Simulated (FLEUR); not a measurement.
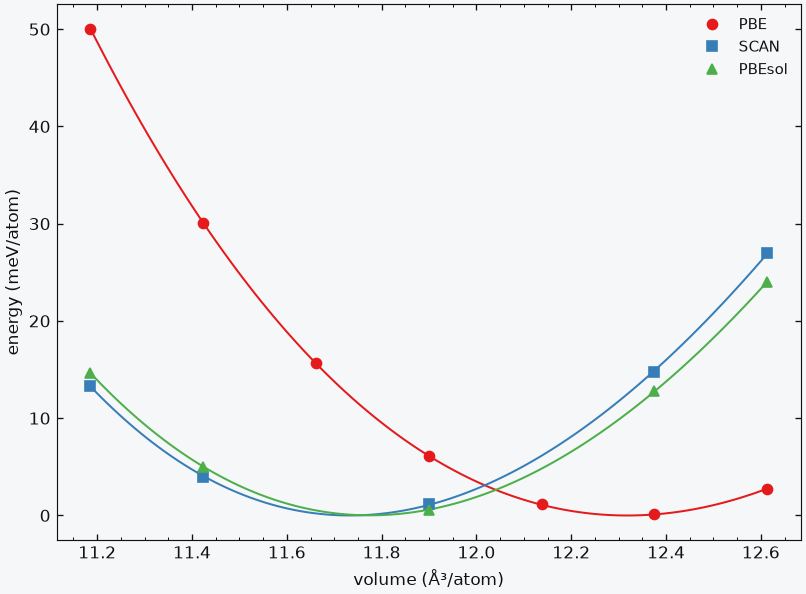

Method: all-electron LAPW DFT, no spin polarisation; energies at scaled volumes of the given cell, shape and fractions fixed, counted from the fit's minimum, third-order Birch-Murnaghan fit (FLEUR MaX-R8.1 (later development tree)). All runs: no spin polarisation.

```tsv
setting	value
k mesh	9×9×5
occupations	Fermi–Dirac
smearing width	0.05 eV
potentials	all electron
```

Caption: Energy against volume, with one curve for each functional, for ZnO (space group P6_3mc).

The fitted equilibrium volumes, smallest first, are SCAN 11.733, PBEsol 11.775, PBE 12.318 Å³/atom. The fitted bulk moduli, smallest first, are PBE 130.1, PBEsol 145.4, SCAN 151.2 GPa.

Caveats: the atomic fractions, and in a volume scan the shape, are frozen while scaling, which makes layered, chain and framework solids too stiff.
